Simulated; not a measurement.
# InAs: a changed input and its effect

System: InAs (P6₃mc, 4 atoms in the cell).
Method of run 1: DFT PBE, scalar-relativistic, plane waves, PAW, PAW set soft_1, no spin polarisation.

The structure derives from a Materials Project entry. Text and figures count atoms from 1; the logs count them from 0 in places.

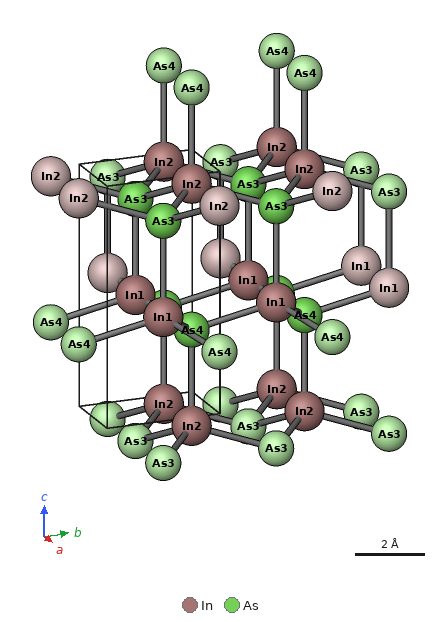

Figure 1. The structure as given in the input (ball-and-stick view of the cell of the calculation, repeated 2 × 2 × 1, seen slightly off an axis; neighbours outside the cell are drawn fainter; atoms are numbered from 1 in the order of the input). An atom can appear more than once, as a periodic image. Near neighbours in the periodic cell (some may lie outside the picture): In has 4 As at 2.63 to 2.85 Å; As has 4 In at 2.63 to 2.85 Å.

**The input, run 1**
```yaml
crystal:
  lattice:
    - [4.3652389072, 0.0, 0.0]
    - [-2.1826194536, 3.7804077872, 0.0]
    - [0.0, 0.0, 7.1730599952]
  atoms:
    - { symbol: In, position: [0.6666666667, 0.3333333333, 0.5004909466] }
    - { symbol: In, position: [0.3333333333, 0.6666666667, 0.0004909466] }
    - { symbol: As, position: [0.6666666667, 0.3333333333, 0.8973844413] }
    - { symbol: As, position: [0.3333333333, 0.6666666667, 0.3973844413] }
basis:
  ecutwfc: 420
kpoints:
  mp_grid: { grid: [12, 12, 6] }
hamiltonian:
  xc: pbe
  pseudopotentials: { kind: paw, paw: { folder: soft_1 } }
scf:
  occupations: { method: gaussian, width: 0.15 }
output:
  forces: true
  stress: true
  eigenvalues: true
```

Launched with:
```bash
dft run input.yaml --threads 2 --pin off --max-ram 4096MiB --backend cpu --events-out ev --progress --plain --runs-dir out
```

Hardware: 2 threads of Arm Neoverse N1, 98 GiB of memory available, shared host.

**Output, shortened to warnings, some set-up lines, iterations and results (run 1)**
```
Basis set: ecut = 420 eV, 2309 PW (Γ), exchange–correlation on 60×60×96 points (8 copies of the dense FFT grid, shifted against one another)
Symmetry: 12 space group operations
k-points: 76 of 864 (time reversal used)
Initial density: superposition of atomic densities (chi_scale 0.1, normalization cell, long waves kept (reshape's long-wave potential 0.00 eV rms))
[...]
SCF iter   1: F=—  HF=-20909.042775 eV  |F-HF|=—  |Δ(HF+E_count)|=         —  Δρ=2.78e-2  dr2=7.51e-1  ethr=3.10e-3  ⟨swp⟩=6.1  Hψ=10775  notcnv=0
SCF iter   2: F=—  HF=-20908.961200 eV  |F-HF|=—  |Δ(HF+E_count)|=   8.16e-2  Δρ=1.76e-2  dr2=3.47e-1  ethr=1.34e-3  ⟨swp⟩=2.0  Hψ=3525  notcnv=0  defer=107
SCF iter   3: F=—  HF=-20908.903455 eV  |F-HF|=—  |Δ(HF+E_count)|=   5.77e-2  Δρ=3.05e-3  dr2=2.19e-2  ethr=6.19e-4  ⟨swp⟩=2.6  Hψ=3189  notcnv=0  defer=107
SCF iter   4: F=—  HF=-20908.910873 eV  |F-HF|=—  |Δ(HF+E_count)|=   7.42e-3  Δρ=1.06e-3  dr2=3.32e-3  ethr=3.91e-5  ⟨swp⟩=2.0  Hψ=2944  notcnv=0  defer=107
SCF iter   5: F=—  HF=-20908.913968 eV  |F-HF|=—  |Δ(HF+E_count)|=   3.10e-3  Δρ=4.67e-4  dr2=4.23e-4  ethr=5.94e-6  ⟨swp⟩=3.0  Hψ=3846  notcnv=0  defer=107
SCF iter   6: F=—  HF=-20908.914865 eV  |F-HF|=—  |Δ(HF+E_count)|=   8.98e-4  Δρ=1.52e-4  dr2=4.20e-5  ethr=7.56e-7  ⟨swp⟩=2.0  Hψ=4548  notcnv=0  defer=107
SCF iter   7: F=—  HF=-20908.914966 eV  |F-HF|=—  |Δ(HF+E_count)|=   1.00e-4  Δρ=6.49e-5  dr2=9.43e-6  ethr=7.50e-8  ⟨swp⟩=2.0  Hψ=4689  notcnv=0  defer=107
SCF iter   8: F=—  HF=-20908.914973 eV  |F-HF|=—  |Δ(HF+E_count)|=   7.69e-6  Δρ=3.98e-5  dr2=3.36e-6  ethr=1.68e-8  ⟨swp⟩=2.0  Hψ=4615  notcnv=0  defer=107
SCF iter   9: F=—  HF=-20908.914977 eV  |F-HF|=—  |Δ(HF+E_count)|=   4.17e-6  Δρ=1.42e-5  dr2=4.63e-7  ethr=6.00e-9  ⟨swp⟩=2.0  Hψ=3842  notcnv=0  defer=107
SCF iter  10: F=-20908.914978 eV  HF=-20908.914978 eV  |F-HF|=3.33e-8  |Δ(HF+E_count)|=   4.19e-7  Δρ=3.28e-6  dr2=2.13e-8  ethr=1.79e-10  ⟨swp⟩=9.9  Hψ=11944  notcnv=0
SCF 1 converged in 10 iterations: F = -20908.914978 eV  dr2 = 2.13e-8
SCF converged after 10 iterations
Free energy (F): -20908.914978 eV
Harris-Foulkes:  -20908.914978 eV  (|F-HF|=3.33e-8)
Internal energy: -20908.914177 eV  (E = F + TS)
E sigma→0 (E₀):  -20908.914578 eV
Entropy (-TS):   -0.000801 eV (-0.200 meV/atom)
Fermi energy:    7.072209 eV
--- Per-component energies (eV) ---
  E_band       = -675.522141
  E_kinetic    = 630.579947
  E_local      = -7165.277487  (includes V_loc(G=0)·N_el)
  E_nonlocal   = -132.409018
  E_hartree    = 3548.114068
  E_xc         = -425.297264
  E_vxc        = -324.439233  (∫ρ·V_xc dr)
  E_paw        = -12446.347147  (= ΣΔE_a)
  E_vpaw       = -780.207535  (= ΣTr[D̂ρ^β])
  E_aug_tail   = 0.000307  (compensation charges beyond the density's cutoff)
  E_ewald      = -4918.277584
  E_smearing   = -0.000801  (= −TS)
  E_closure    = 0.000000  (closes the sum)
  Σ components = -20908.914978   (vs F -20908.914978, Δ=0.00e0)
--- Forces (eV/Å), atoms counted from 1 ---
  atom   1  In     0.00000000    -0.00000000     0.79821251
  atom   2  In     0.00000000     0.00000000     0.79821251
  atom   3  As    -0.00000000    -0.00000000    -0.79821295
  atom   4  As    -0.00000000     0.00000000    -0.79821295
  max |Σ_I F_I| component: 8.90e-7 eV/Å
--- Stress (GPa, compression-positive) ---
        1.721366       0.000000       0.000000
        0.000000       1.721366       0.000000
        0.000000       0.000000      -2.043011
  P = ⅓ Tr σ = 0.4666 GPa (4.666 kbar)
```

The input of run 2 differs as follows (lines with − go, lines with + come):
```diff
-basis:
-  ecutwfc: 420
+  dispersion: d3bjatm
+  algorithm: density_mixing
```

How does run 2 compare with run 1?

The total energies belong to different models, so their difference says nothing on which is more stable or more accurate. The pressure goes from 0.47 to −1.19 GPa. The number of SCF iterations is the same.

**Output, shortened to warnings, some set-up lines, iterations and results (run 2)**
```
Basis set: ecut = 420 eV, 2309 PW (Γ), exchange–correlation on 60×60×96 points (8 copies of the dense FFT grid, shifted against one another)
Symmetry: 12 space group operations
k-points: 76 of 864 (time reversal used)
Initial density: superposition of atomic densities (chi_scale 0.1, normalization cell, long waves kept (reshape's long-wave potential 0.00 eV rms))
[...]
SCF iter   1: F=—  HF=-20910.184275 eV  |F-HF|=—  |Δ(HF+E_count)|=         —  Δρ=2.78e-2  dr2=7.51e-1  ethr=3.10e-3  ⟨swp⟩=6.1  Hψ=10775  notcnv=0
SCF iter   2: F=—  HF=-20910.102700 eV  |F-HF|=—  |Δ(HF+E_count)|=   8.16e-2  Δρ=1.76e-2  dr2=3.47e-1  ethr=1.34e-3  ⟨swp⟩=2.0  Hψ=3525  notcnv=0  defer=107
SCF iter   3: F=—  HF=-20910.044955 eV  |F-HF|=—  |Δ(HF+E_count)|=   5.77e-2  Δρ=3.05e-3  dr2=2.19e-2  ethr=6.19e-4  ⟨swp⟩=2.6  Hψ=3189  notcnv=0  defer=107
SCF iter   4: F=—  HF=-20910.052373 eV  |F-HF|=—  |Δ(HF+E_count)|=   7.42e-3  Δρ=1.06e-3  dr2=3.32e-3  ethr=3.91e-5  ⟨swp⟩=2.0  Hψ=2944  notcnv=0  defer=107
SCF iter   5: F=—  HF=-20910.055468 eV  |F-HF|=—  |Δ(HF+E_count)|=   3.10e-3  Δρ=4.67e-4  dr2=4.23e-4  ethr=5.94e-6  ⟨swp⟩=3.0  Hψ=3846  notcnv=0  defer=107
SCF iter   6: F=—  HF=-20910.056366 eV  |F-HF|=—  |Δ(HF+E_count)|=   8.98e-4  Δρ=1.52e-4  dr2=4.20e-5  ethr=7.56e-7  ⟨swp⟩=2.0  Hψ=4548  notcnv=0  defer=107
SCF iter   7: F=—  HF=-20910.056466 eV  |F-HF|=—  |Δ(HF+E_count)|=   1.00e-4  Δρ=6.49e-5  dr2=9.43e-6  ethr=7.50e-8  ⟨swp⟩=2.0  Hψ=4689  notcnv=0  defer=107
SCF iter   8: F=—  HF=-20910.056474 eV  |F-HF|=—  |Δ(HF+E_count)|=   7.69e-6  Δρ=3.98e-5  dr2=3.36e-6  ethr=1.68e-8  ⟨swp⟩=2.0  Hψ=4615  notcnv=0  defer=107
SCF iter   9: F=—  HF=-20910.056478 eV  |F-HF|=—  |Δ(HF+E_count)|=   4.17e-6  Δρ=1.42e-5  dr2=4.63e-7  ethr=6.00e-9  ⟨swp⟩=2.0  Hψ=3842  notcnv=0  defer=107
SCF iter  10: F=-20910.056478 eV  HF=-20910.056478 eV  |F-HF|=3.33e-8  |Δ(HF+E_count)|=   4.19e-7  Δρ=3.28e-6  dr2=2.13e-8  ethr=1.79e-10  ⟨swp⟩=9.9  Hψ=11944  notcnv=0
SCF 1 converged in 10 iterations: F = -20910.056478 eV  dr2 = 2.13e-8
SCF converged after 10 iterations
Free energy (F): -20910.056478 eV
Harris-Foulkes:  -20910.056478 eV  (|F-HF|=3.33e-8)
Internal energy: -20910.055678 eV  (E = F + TS)
E sigma→0 (E₀):  -20910.056078 eV
Entropy (-TS):   -0.000801 eV (-0.200 meV/atom)
Fermi energy:    7.072209 eV
--- Per-component energies (eV) ---
  E_band       = -675.522141
  E_kinetic    = 630.579947
  E_local      = -7165.277487  (includes V_loc(G=0)·N_el)
  E_nonlocal   = -132.409018
  E_hartree    = 3548.114068
  E_xc         = -425.297264
  E_vxc        = -324.439233  (∫ρ·V_xc dr)
  E_paw        = -12446.347147  (= ΣΔE_a)
  E_vpaw       = -780.207535  (= ΣTr[D̂ρ^β])
  E_aug_tail   = 0.000307  (compensation charges beyond the density's cutoff)
  E_ewald      = -4918.277584
  E_disp       = -1.141501  (pairwise vdW)
  E_smearing   = -0.000801  (= −TS)
  E_closure    = 0.000000  (closes the sum)
  Σ components = -20910.056478   (vs F -20910.056478, Δ=0.00e0)
--- Forces (eV/Å), atoms counted from 1 ---
  atom   1  In     0.00000000    -0.00000000     0.80050334
  atom   2  In     0.00000000     0.00000000     0.80050334
  atom   3  As    -0.00000000    -0.00000000    -0.80050378
  atom   4  As    -0.00000000     0.00000000    -0.80050378
  max |Σ_I F_I| component: 8.90e-7 eV/Å
--- Stress (GPa, compression-positive) ---
        0.058202       0.000000       0.000000
        0.000000       0.058202      -0.000000
        0.000000       0.000000      -3.681715
  P = ⅓ Tr σ = -1.1884 GPa (-11.884 kbar)
```

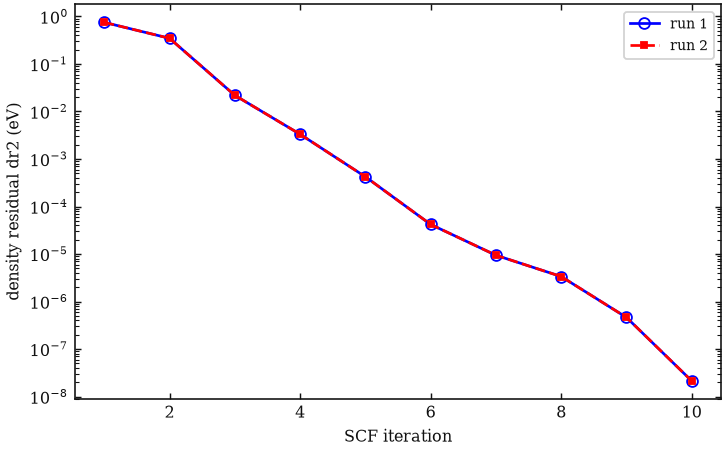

Figure 2. Convergence of the two runs: density residual dr2 against the SCF iteration. Run 1 takes 10 iterations in all, and run 2 takes 10.

**The two runs side by side**

| quantity | run 1 | run 2 |
| --- | --- | --- |
| outcome | converged | converged |
| free energy per atom (eV) | −5227.2287 | −5227.5141 |
| gap on the mesh (eV) | 0.11 | 0.11 |
| pressure (GPa) | 0.47 | −1.19 |
| largest force (eV/Å) | 0.798 | 0.801 |
| SCF iterations | 10 | 10 |
| irreducible k-points | 76 | 76 |
| plane waves at Γ | 2309 | 2309 |
| wall time (shared host) | 29 s | 30 s |
